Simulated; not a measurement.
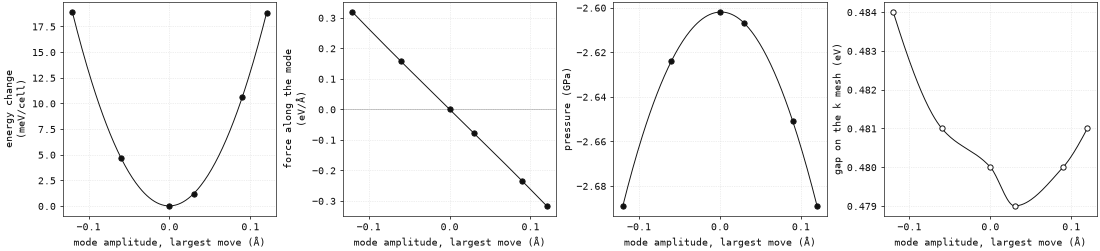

**Figure.** Energy change, force along the mode, pressure and gap on the k mesh against mode amplitude for InGaP₂, space group R3m (No. 160).

The energy rises on both sides of the starting structure, which is therefore a minimum along this path. The energy change is 18.9 meV/cell at mode amplitude −0.12 Å and 18.8 meV/cell at 0.12 Å; the lowest computed point is at mode amplitude 0.00 Å (0.0 meV/cell), and no other minimum shows among the points. The force along the mode falls from 0.3186 eV/Å at mode amplitude −0.12 Å to −0.3168 eV/Å at 0.12 Å, and changes sign near 0.00 Å. The pressure goes from −2.689 GPa at mode amplitude −0.12 Å to −2.689 GPa at 0.12 Å, not monotonically, with a high of −2.602 GPa at 0.00 Å. The gap on the k mesh stays open and runs from 0.484 eV at mode amplitude −0.12 Å to 0.481 eV at 0.12 Å, with its least value, 0.479 eV, at 0.03 Å.

Calculation: a normal mode of the cell frozen into a crystal at growing amplitude, by plane-wave density functional theory with PAW datasets, free energies less that of the undisturbed cell, pressure positive in compression; scalar-relativistic. Level: PBEsol, no spin polarisation.

wave cutoff 420 eV; k mesh 12×12×12; occupations Gaussian; smearing width 0.05 eV; k shift (0, 0, 0) (mesh steps); start as given.

Structure:
```yaml
crystal:
  lattice:
    - [2.02737, 1.17050, 6.63434]
    - [-2.02737, 1.17050, 6.63434]
    - [0.00000, -2.34101, 6.63434]
  atoms:
    - { symbol: In, position: [0.50025, 0.50025, 0.50025] }
    - { symbol: Ga, position: [0.00022, 0.00022, 0.00022] }
    - { symbol: P, position: [0.11958, 0.11958, 0.11958] }
    - { symbol: P, position: [0.62996, 0.62996, 0.62996] }
```

Displacement pattern for amplitude 1 (x, y, z for each atom, in the order of the cell):
```tsv
atom	x	y	z
In1	-0.49	-0.49	0.00
Ga2	0.71	0.71	0.00
P3	-0.40	-0.40	0.00
P4	0.64	0.64	0.00
```

Keep in mind: reference crystal is not relaxed.

Time and hardware: 6 of the runs behind this (PBEsol single point; inputs of 4 atoms) took 10 s to 4 min of wall time each (median 3.3 min), on 2 threads of Intel Xeon 6975P-C (Granite Rapids) or Intel Xeon at 2.5 GHz (Skylake/Cascade Lake). Launch command: `dft run input.yaml --threads 2 --pin off --max-ram 5120MiB --backend cpu --events-out ev --progress --plain --runs-dir out`. The hosts were shared with other jobs. The program was a development build.
